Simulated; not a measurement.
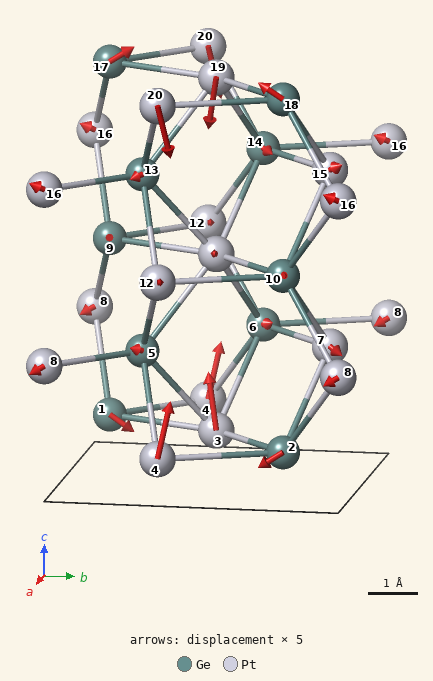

This is a relaxation of a slab of composition GePt (cut from the Pnma phase). The starting structure is drawn; red arrows show the displacements, magnified 5 times.

Style: ball-and-stick. Shown: the cell of the calculation, outlined in the plane, without the vacuum (origin shifted), slightly off an axis.

The slab is the (0 1 0) face of GePt.

The calculation used an electronic-structure code, DFT PBE, scalar-relativistic, plane waves, PAW.

Input
```yaml
crystal:
  lattice:
    - [5.8271351399, 0.0, 0.0]
    - [0.0, 6.1905450806, 0.0]
    - [0.0, 0.0, 22.4890375214]
  atoms:
    - { symbol: Ge, position: [0.813230162, 0.4125087131, 0.3334958196] }
    - { symbol: Ge, position: [0.313230162, 0.0874912869, 0.3334958196] }
    - { symbol: Pt, position: [0.0017840212, 0.8069861665, 0.3334958196] }
    - { symbol: Pt, position: [0.5017840212, 0.6930138335, 0.3334958196] }
    - { symbol: Ge, position: [0.186769838, 0.5874912869, 0.4167479098] }
    - { symbol: Ge, position: [0.686769838, 0.9125087131, 0.4167479098] }
    - { symbol: Pt, position: [0.9982159788, 0.1930138335, 0.4167479098] }
    - { symbol: Pt, position: [0.4982159788, 0.3069861665, 0.4167479098] }
    - { symbol: Ge, position: [0.813230162, 0.4125087131, 0.5] }
    - { symbol: Ge, position: [0.313230162, 0.0874912869, 0.5] }
    - { symbol: Pt, position: [0.0017840212, 0.8069861665, 0.5] }
    - { symbol: Pt, position: [0.5017840212, 0.6930138335, 0.5] }
    - { symbol: Ge, position: [0.186769838, 0.5874912869, 0.5832520902] }
    - { symbol: Ge, position: [0.686769838, 0.9125087131, 0.5832520902] }
    - { symbol: Pt, position: [0.9982159788, 0.1930138335, 0.5832520902] }
    - { symbol: Pt, position: [0.4982159788, 0.3069861665, 0.5832520902] }
    - { symbol: Ge, position: [0.813230162, 0.4125087131, 0.6665041804] }
    - { symbol: Ge, position: [0.313230162, 0.0874912869, 0.6665041804] }
    - { symbol: Pt, position: [0.0017840212, 0.8069861665, 0.6665041804] }
    - { symbol: Pt, position: [0.5017840212, 0.6930138335, 0.6665041804] }
basis:
  ecutwfc: 420
kpoints:
  mp_grid: { grid: [6, 6, 1] }
hamiltonian:
  xc: pbe
scf:
  occupations: { method: gaussian, width: 0.1 }
output:
  forces: true
  eigenvalues: true
  write_density: true
  write_potential: true
  elf: true
  volumetric_format: npy
relax:
  adjacent_minimum: "off"
  f_tol: 0.02
  max_steps: 60
efield:
  axis: 3
  dipole_correction: true
  ramp_width: 0.04
```

Run as
```bash
dft run input.yaml --threads 8 --pin off --max-ram 15360MiB --backend cpu --events-out ev --progress --plain --runs-dir out
```

Question: Atoms of which element are displaced furthest, and by how much?

Answer: Platinum: up to 0.25 Å, against 0.13 Å for germanium.

Question: What did the optimiser do to the structure, and how much energy did it gain?

Answer: After 5 accepted moves (6 points after the start) the energy has fallen by 0.759 eV per cell of the calculation. Largest force component: 1.1 eV/Å at the start, 0.0073 eV/Å at the end. 1 step only repeated the SCF at the same geometry. The largest moves relative to the structure's centre, 0.25 Å, are those of Pt3, Pt4, Pt19 and Pt20. Pt19 goes at 17° to the normal (−c side). Largest moves by element: Pt 0.25 Å, Ge 0.13 Å. The cell stays as it was. Near-neighbour distances that change, for instance: Ge13–Pt20 2.702 → 2.514 Å, Ge17–Pt19 2.678 → 2.533 Å, Ge13–Pt19 2.552 → 2.443 Å, Ge13–Pt15 2.678 → 2.584 Å. Among the angles between lasting bonds that change: Ge5–Pt4–Ge6 84.7° → 93.0°, Ge2–Pt4–Ge5 86.7° → 93.7°, Pt15–Ge17–Pt20 132.3° → 125.5°. Cost: 4.6 min on 8 threads of Arm Neoverse V2 (shared host), peak memory 6 GiB.
